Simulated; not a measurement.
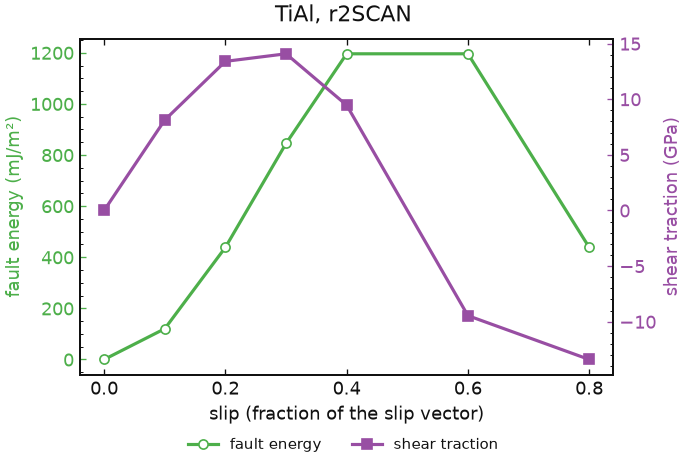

The picture above shows the fault energy and shear traction against slip for TiAl, space group P-6m2 (No. 187).

The given structure:
```xyz
6
Lattice="-2.8686 0.0000 0.0000 -1.4343 -2.4843 0.0000 0.0000 0.0000 13.9016" Properties=species:S:1:pos:R:3 pbc="T T T"
Ti   -1.4343   -2.4843    3.4752
Ti   -1.4343   -2.4843    8.1090
Ti   -1.4343   -2.4843   12.7429
Al   -1.4343   -0.8281    1.1582
Al   -1.4343   -0.8281    5.7921
Al   -1.4343   -0.8281   10.4260
```

Computed with an electronic-structure code: rigid slide of a crystal across a plane by tilting cell vector c, one fault a cell, unrelaxed, by plane-wave density functional theory with PAW datasets, free energies less that of the undisturbed cell; scalar-relativistic. Level: r2SCAN, no spin polarisation.

| setting | value |
| --- | --- |
| wave cutoff | 500 eV |
| k mesh | 23×23×5 |
| occupations | Gaussian |
| smearing width | 0.15 eV |
| k shift | (0, 0, 0) (mesh steps) |
| start | relaxed |
| height of the cut | 0 (fraction of cell vector c) |
| slip vector | (1, 0) (multiples of cell vectors a and b) |

The points at slip 0.6 and 0.8 follow from computed ones by symmetry.

**How high is the barrier to slip, and is there a metastable fault?**

The highest fault energy among the points, a lower bound to the barrier to rigid slip along this vector, is 1200 mJ/m² at slip 0.4; no local minimum, hence no metastable fault, shows among the points.

**What does the shear traction do across the range?**

It goes from 0.00 GPa at slip 0.0 to −13.40 GPa at 0.8, not monotonically, with a high of 14.08 GPa at 0.3.

Cost: 5 of the runs behind this (r2SCAN single point; inputs of 6 atoms) took 17 s to 1.9 min of wall time each (median 1.9 min), on 2 threads of AMD EPYC 9R45 (Zen 5). Launch command: `dft run input.yaml --threads 2 --pin off --max-ram 5120MiB --backend cpu --events-out ev --progress --plain --runs-dir out`. The hosts were shared, so the times are rough. The program was a development build.
